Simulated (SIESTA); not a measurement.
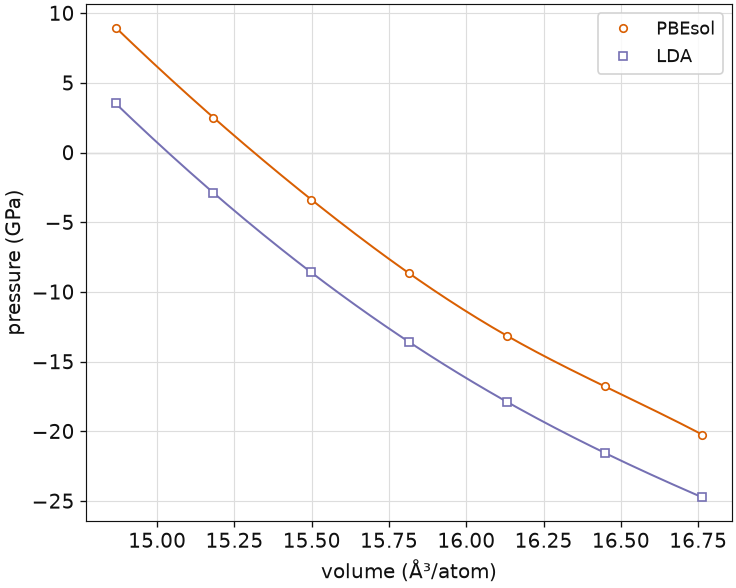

The picture above shows the pressure against volume, with one curve for each functional, for Pt (space group P6_3/mmc).

Method: DFT in numerical atomic orbitals with pseudopotentials, no spin polarisation; energies at scaled volumes of the given cell, shape and fractions fixed, counted from the fit's minimum, third-order Birch-Murnaghan fit (SIESTA 5.4.2). All runs: no spin polarisation.

k mesh 11×11×6; occupations Fermi–Dirac; smearing width 0.05 eV; potentials PseudoDojo 0.4 standard, converted to PSML, two zetas on semicore shells.

The numbers behind the figure:

PBEsol:
```json
{"volume (Å³/atom)": "14.87", "pressure (GPa)": "8.97"}
{"volume (Å³/atom)": "15.18", "pressure (GPa)": "2.51"}
{"volume (Å³/atom)": "15.50", "pressure (GPa)": "-3.37"}
{"volume (Å³/atom)": "15.81", "pressure (GPa)": "-8.66"}
{"volume (Å³/atom)": "16.13", "pressure (GPa)": "-13.14"}
{"volume (Å³/atom)": "16.45", "pressure (GPa)": "-16.77"}
{"volume (Å³/atom)": "16.76", "pressure (GPa)": "-20.24"}
```

LDA:
```json
{"volume (Å³/atom)": "14.87", "pressure (GPa)": "3.52"}
{"volume (Å³/atom)": "15.18", "pressure (GPa)": "-2.89"}
{"volume (Å³/atom)": "15.50", "pressure (GPa)": "-8.60"}
{"volume (Å³/atom)": "15.81", "pressure (GPa)": "-13.59"}
{"volume (Å³/atom)": "16.13", "pressure (GPa)": "-17.88"}
{"volume (Å³/atom)": "16.45", "pressure (GPa)": "-21.54"}
{"volume (Å³/atom)": "16.76", "pressure (GPa)": "-24.74"}
```

Caveats: mulliken charges of long orbitals; short basis over semicore shells; spin-orbit coupling left out, heavy elements; the atomic fractions, and in a volume scan the shape, are frozen while scaling, which makes layered, chain and framework solids too stiff.

Wall times with 2 atoms in the input: LDA single point (7 runs), 35 to 49 s each; PBEsol single point (7 runs), 38 to 50 s each; LDA equation of state, 4.9 min; PBEsol equation of state, 5.1 min. They ran on one thread of Arm Neoverse V2. This isn't a like-for-like benchmark. The hosts were shared, so the times are rough.
